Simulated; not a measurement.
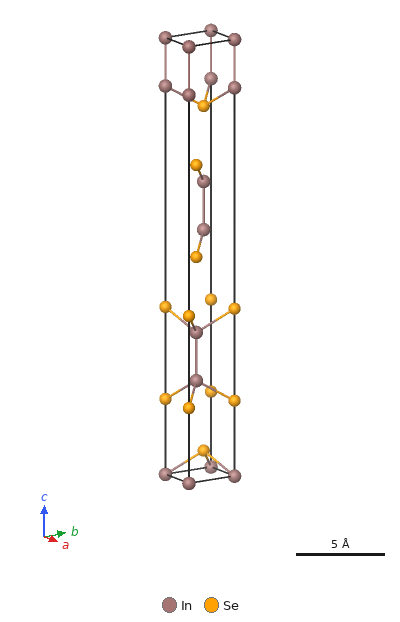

Fig. 1: The structure as given in the input (ball-and-stick view of the cell 3 times as large as that of the calculation, set on its symmetry axes, seen slightly off an axis).

## What a change does: band-structure calculation on InSe

System: InSe (4 atoms in the cell).
Method of the first run: DFT, r2SCAN, plane waves, PAW, no spin polarisation.

The structure derives from an entry of the Crystallography Open Database. The geometry comes from this level: r2scan-rvv10. Text and figures count atoms from 1; the logs count them from 0 in places.

**Input file, the first run**
```yaml
crystal:
  lattice:
    - [2.0105578914, 1.1607961398, 8.4106657114]
    - [-2.0105578914, 1.1607961398, 8.4106657114]
    - [0.0, -2.3215922797, 8.4106657114]
  atoms:
    - { symbol: In, position: [0.0004771561, 0.0004771561, 0.0004771561] }
    - { symbol: In, position: [0.1108703981, 0.1108703981, 0.1108703981] }
    - { symbol: Se, position: [0.6169580812, 0.6169580812, 0.6169580812] }
    - { symbol: Se, position: [0.8276943647, 0.8276943647, 0.8276943647] }
kpoints:
  mp_grid: { grid: [8, 8, 8] }
  band_path:
    path:
      - [0.0, 0.0, 0.0]
      - [-0.5, -0.5, -0.5]
      - [-0.5, -0.1793653855, -0.8206346145]
      - [-0.1793653855, 0.1793653855, -0.5]
      - [0.0, 0.0, -0.5]
      - [0.0, 0.3396826928, -0.3396826928]
      - [-0.3396826928, 0.0, -0.6603173072]
      - [-0.5, 0.0, -0.5]
    npoints: 1
hamiltonian:
  xc: r2scan
scf:
  occupations: { method: fixed }
  n_extra_bands: 5
output:
  forces: true
  stress: true
  eigenvalues: true
  write_density: true
  write_potential: true
  elf: true
  volumetric_format: npy
```

Launched with:
```bash
dft run input.yaml --threads 4 --pin off --max-ram 9216MiB --backend cpu --events-out ev --progress --plain --runs-dir out
```

Hardware: 4 threads of Arm Neoverse V1, 24 GiB of memory available, shared host.

**Output, shortened to warnings, some set-up lines, iterations and results (the first run)**
```
Basis set: ecut = 500 eV, 3001 PW (Γ), FFT grids on a1−a2, a2, −a2+a3, exchange–correlation on 120×256×120 points (64 copies of the dense FFT grid, shifted against one another)
Symmetry: 6 space group operations
k-points: 65 of 512 (time reversal used)
Initial density: superposition of atomic densities (neutral atoms: chi_scale 0, normalization atom), corrected by the library's trained network
[...]
SCF iter   1: F=—  HF=-22182.589914 eV  |F-HF|=—  |Δ(HF+E_count)|=         —  Δρ=5.93e-3  dr2=3.21e-2  dr2_τ=1.55e-2  ethr=1.77e-3  ⟨swp⟩=5.0  Hψ=7982  notcnv=0  defer=195
SCF iter   2: F=—  HF=-22182.602314 eV  |F-HF|=—  |Δ(HF+E_count)|=   1.24e-2  Δρ=2.48e-3  dr2=5.32e-3  dr2_τ=2.25e-4  ethr=5.53e-5  ⟨swp⟩=2.7  Hψ=4140  notcnv=0  defer=195
SCF iter   3: F=—  HF=-22182.602522 eV  |F-HF|=—  |Δ(HF+E_count)|=   2.08e-4  Δρ=6.81e-4  dr2=4.84e-4  dr2_τ=1.37e-5  ethr=9.17e-6  ⟨swp⟩=2.8  Hψ=3476  notcnv=0  defer=195
SCF iter   4: F=—  HF=-22182.602607 eV  |F-HF|=—  |Δ(HF+E_count)|=   8.51e-5  Δρ=1.70e-4  dr2=3.87e-5  dr2_τ=1.44e-6  ethr=8.35e-7  ⟨swp⟩=3.0  Hψ=4160  notcnv=0  defer=195
SCF iter   5: F=—  HF=-22182.602613 eV  |F-HF|=—  |Δ(HF+E_count)|=   6.00e-6  Δρ=5.39e-5  dr2=5.18e-6  dr2_τ=1.21e-7  ethr=6.68e-8  ⟨swp⟩=2.0  Hψ=4030  notcnv=0  defer=76
SCF iter   6: F=—  HF=-22182.602615 eV  |F-HF|=—  |Δ(HF+E_count)|=   1.69e-6  Δρ=1.65e-5  dr2=6.78e-7  dr2_τ=1.39e-8  ethr=8.93e-9  ⟨swp⟩=2.0  Hψ=3218  notcnv=0  defer=85
SCF iter   7: F=-22182.602615 eV  HF=-22182.602615 eV  |F-HF|=2.09e-8  |Δ(HF+E_count)|=   2.55e-7  Δρ=5.04e-6  dr2=3.94e-8  dr2_τ=2.88e-9  ethr=1.72e-10  ⟨swp⟩=14.1  Hψ=17726 …
SCF 1 converged in 7 iterations: F = -22182.602615 eV  dr2 = 3.94e-8
  Residual-converged pass: ⟨swp⟩=1.0  Hψ=2470  notcnv=0  max |occ|·‖R‖ = 7.0e-9 eV (tolerance 1.0e-8 eV)  dr2=3.94e-8  dr2_τ=2.88e-9  dr2_onsite=3.15e-9  max |Δocc| = 0.0e0
NSCF: frozen V_eff on 8 k-points
SCF converged after 7 iterations
Free energy (F): -22182.602615 eV
Harris-Foulkes:  -22182.602615 eV  (|F-HF|=2.09e-8)
Internal energy: -22182.602615 eV  (E = F + TS)
E sigma→0 (E₀):  -22182.602615 eV
Fermi energy:    6.975757 eV
--- Per-component energies (eV) ---
  E_band       = -959.841337
  E_kinetic    = 722.973425
  E_local      = -7938.772691  (includes V_loc(G=0)·N_el)
  E_nonlocal   = -454.857567
  E_hartree    = 3661.376669
  E_xc         = -597.937327
  E_vxc        = -424.092611  (∫ρ·V_xc dr)
  E_paw        = -12219.680139  (= ΣΔE_a)
  E_vpaw       = -213.006667  (= ΣTr[D̂ρ^β])
  E_aug_tail   = -0.000400  (compensation charges beyond the density's cutoff)
  E_vtau       = 25.166148  (kinetic-family band-sum trace: ∫τ·v_τ [+ j·A + Jᵃ·Aᵃ] dr)
  E_ewald      = -5354.106135
  E_core_change = -1.598449  (= ΣΔE_core)
  E_smearing   = -0.000000  (= −TS)
  E_closure    = 0.000000  (closes the sum)
  Σ components = -22182.602615   (vs F -22182.602615, Δ=0.00e0)
--- Forces (eV/Å), atoms counted from 1 ---
  atom   1  In     0.00000000     0.00000000    -0.01183715
  atom   2  In     0.00000000    -0.00000000     0.01117419
  atom   3  Se     0.00000000    -0.00000000     0.02982551
  atom   4  Se     0.00000000     0.00000000    -0.02917567
  max |Σ_I F_I| component: 1.31e-5 eV/Å
--- Stress (GPa, compression-positive) ---
        0.779794       0.000000       0.000000
        0.000000       0.779794      -0.000000
        0.000000      -0.000000       0.791166
  P = ⅓ Tr σ = 0.7836 GPa (7.836 kbar)
```

The second run used a changed input.

**The two runs side by side**

```tsv
quantity	the first run	the second run
outcome	converged	converged
free energy per atom (eV)	−5545.6507	−5420.6801
gap on the mesh (eV)	0.82	0.17
pressure (GPa)	0.78	−1.76
largest force (eV/Å)	0.030	0.120
SCF iterations	7	7
irreducible k-points	65	65
plane waves at Γ	3001	2309
wall time (shared host)	25 s	9.3 s
```

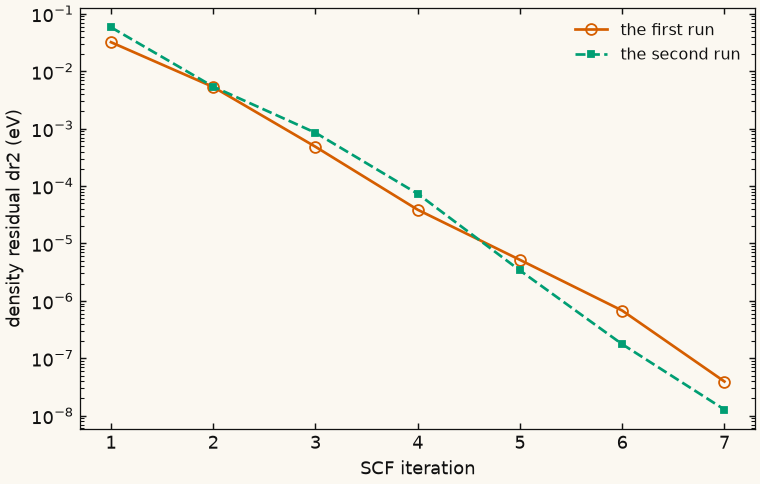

Fig. 2: Convergence of the two runs: density residual dr2 against the SCF iteration. The first run takes 7 iterations in all, and the second run takes 7.

Which change of the input explains these differences?

The change (lines with − go, lines with + come):
```diff
-  xc: r2scan
+  xc: lda
```

The total energies belong to different methods, so their difference says nothing on which is more stable or more accurate. The gap on the mesh goes from 0.82 to 0.17 eV. The pressure goes from 0.78 to −1.76 GPa. The largest force goes from 0.030 to 0.120 eV/Å. The functional changes from r2SCAN to LDA. The number of SCF iterations is the same. The default cutoff goes from 500 to 420 eV with the change. The plane waves at Γ go from 3001 to 2309. On the same kind of shared host the second run took about 0.38 times as long.

**Output, shortened to warnings, some set-up lines, iterations and results (the second run)**
```
Basis set: ecut = 420 eV, 2309 PW (Γ), FFT grids on a1−a2, a2, −a2+a3
Symmetry: 6 space group operations
k-points: 65 of 512 (time reversal used)
Initial density: superposition of atomic densities (neutral atoms: chi_scale 0, normalization atom), corrected by the library's trained network
[...]
SCF iter   1: F=—  HF=-21682.736079 eV  |F-HF|=—  |Δ(HF+E_count)|=         —  Δρ=6.78e-3  dr2=5.84e-2  ethr=1.77e-3  ⟨swp⟩=5.0  Hψ=8126  notcnv=0  defer=195
SCF iter   2: F=—  HF=-21682.721729 eV  |F-HF|=—  |Δ(HF+E_count)|=   1.44e-2  Δρ=2.84e-3  dr2=5.40e-3  ethr=1.01e-4  ⟨swp⟩=3.0  Hψ=4095  notcnv=0  defer=195
SCF iter   3: F=—  HF=-21682.720581 eV  |F-HF|=—  |Δ(HF+E_count)|=   1.15e-3  Δρ=9.39e-4  dr2=8.49e-4  ethr=9.30e-6  ⟨swp⟩=2.0  Hψ=3510  notcnv=0  defer=195
SCF iter   4: F=—  HF=-21682.720474 eV  |F-HF|=—  |Δ(HF+E_count)|=   1.07e-4  Δρ=2.53e-4  dr2=7.34e-5  ethr=1.46e-6  ⟨swp⟩=2.0  Hψ=2605  notcnv=0  defer=195
SCF iter   5: F=—  HF=-21682.720474 eV  |F-HF|=—  |Δ(HF+E_count)|=   3.65e-7  Δρ=5.09e-5  dr2=3.39e-6  ethr=1.26e-7  ⟨swp⟩=2.0  Hψ=2550  notcnv=0  defer=65
SCF iter   6: F=—  HF=-21682.720476 eV  |F-HF|=—  |Δ(HF+E_count)|=   1.37e-6  Δρ=1.02e-5  dr2=1.76e-7  ethr=5.85e-9  ⟨swp⟩=2.0  Hψ=2625  notcnv=0  defer=65
SCF iter   7: F=-21682.720476 eV  HF=-21682.720476 eV  |F-HF|=5.91e-9  |Δ(HF+E_count)|=   5.19e-8  Δρ=2.89e-6  dr2=1.28e-8  ethr=1.72e-10  ⟨swp⟩=14.3  Hψ=16445  notcnv=0
SCF 1 converged in 7 iterations: F = -21682.720476 eV  dr2 = 1.28e-8
NSCF: frozen V_eff on 8 k-points
SCF converged after 7 iterations
Free energy (F): -21682.720476 eV
Harris-Foulkes:  -21682.720476 eV  (|F-HF|=5.91e-9)
Internal energy: -21682.720476 eV  (E = F + TS)
E sigma→0 (E₀):  -21682.720476 eV
Fermi energy:    6.888754 eV
--- Per-component energies (eV) ---
  E_band       = -939.586175
  E_kinetic    = 724.807586
  E_local      = -7956.062164  (includes V_loc(G=0)·N_el)
  E_nonlocal   = -437.772834
  E_hartree    = 3653.931296
  E_xc         = -633.308498
  E_vxc        = -397.981987  (∫ρ·V_xc dr)
  E_paw        = -11685.212345  (= ΣΔE_a)
  E_vpaw       = -180.442984  (= ΣTr[D̂ρ^β])
  E_aug_tail   = -0.001179  (compensation charges beyond the density's cutoff)
  E_ewald      = -5354.106135
  E_core_change = 5.003797  (= ΣΔE_core)
  E_smearing   = -0.000000  (= −TS)
  E_closure    = 0.000000  (closes the sum)
  Σ components = -21682.720476   (vs F -21682.720476, Δ=0.00e0)
--- Forces (eV/Å), atoms counted from 1 ---
  atom   1  In    -0.00000000    -0.00000000     0.01449272
  atom   2  In     0.00000000     0.00000000    -0.01697634
  atom   3  Se     0.00000000    -0.00000000     0.12001516
  atom   4  Se     0.00000000     0.00000000    -0.11752441
  max |Σ_I F_I| component: 7.13e-6 eV/Å
--- Stress (GPa, compression-positive) ---
       -1.698837       0.000000       0.000000
        0.000000      -1.698837       0.000000
        0.000000       0.000000      -1.882846
  P = ⅓ Tr σ = -1.7602 GPa (-17.602 kbar)
```
